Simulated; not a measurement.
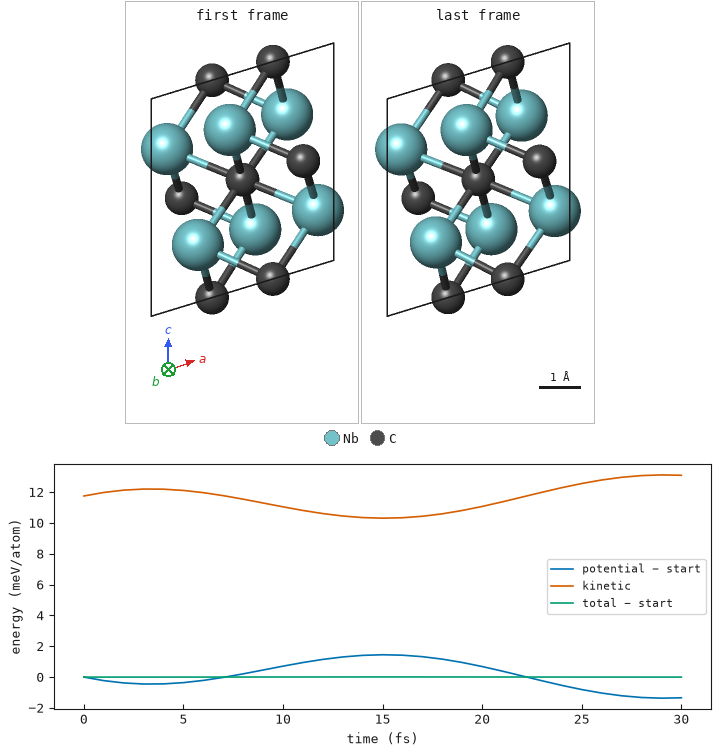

Molecular dynamics of an 11-atom cell of Nb6C5 (set up in C2/m), 30 fs long. Style: ball-and-stick. Shown: the simulation cell, along the b axis. Bonds to atoms that aren't drawn are left out.

These are results of DFT, PAW plane waves, PBEsol, not measurements. Run with plane-wave cutoff 420 eV; k-point mesh 3 × 3 × 3; Fermi-Dirac smearing 0.1 eV; constant energy (NVE); velocities drawn for 100 K; time step 1 fs.

The input:
```yaml
crystal:
  lattice:
    - [2.73098066, 4.7304576, 0.0]
    - [2.73098066, -4.7304576, 0.0]
    - [1.82054681, 0.0, -5.14962578]
  atoms:
    - { symbol: Nb, position: [0.9133, 0.5697, 0.2532] }
    - { symbol: Nb, position: [0.4303, 0.0867, 0.7468] }
    - { symbol: Nb, position: [0.0867, 0.4303, 0.7468] }
    - { symbol: Nb, position: [0.5697, 0.9133, 0.2532] }
    - { symbol: C, position: [0.1667, 0.8333, 0.5] }
    - { symbol: C, position: [0.8333, 0.1667, 0.5] }
    - { symbol: C, position: [0.3333, 0.6667, 0.0] }
    - { symbol: C, position: [0.6667, 0.3333, 0.0] }
    - { symbol: Nb, position: [0.2554, 0.2554, 0.2628] }
    - { symbol: Nb, position: [0.7446, 0.7446, 0.7372] }
    - { symbol: C, position: [0.5, 0.5, 0.5] }
kpoints:
  mp_grid: { grid: [3, 3, 3] }
magnetization:
  spin_polarized: false
scf:
  occupations: { method: fermi_dirac, width: 0.1 }
hamiltonian:
  pseudopotentials: { kind: paw }
  xc: pbesol
basis:
  ecutwfc: 420
md:
  timestep: 1.0
  n_steps: 30
  ensemble: nve
  temperature: 100.0
  initial_velocities: maxwell_boltzmann
  seed: 596217
```

Launched with:
```bash
dft run input.yaml --threads 2 --pin off --max-ram 2560MiB --backend cpu --events-out ev --progress --plain --runs-dir out
```

> Check the integration.

The total energy stays between −0.00055 and 0.0086 meV per atom of its start. A straight-line fit has a slope that amounts to +0.00097 meV per atom over 30 fs (under 0.1 % of the mean kinetic energy), and the ripple about it is 0.4 % of the kinetic energy's fluctuation. With a drift under 2 % and a ripple under 7 %, the integration is accurate. The mean temperature in the second half is 100 K (standard deviation 9 K). The potential energy in the second half lies on average less than 0.05 meV per atom below the first frame.

Limits of the set-up: the k-point mesh may be coarse for a cell with partly filled bands.

Cost: the run behind this (11 atoms in its input) took 95 s (wall time) on 2 threads (processor not recorded). The program was a development build.
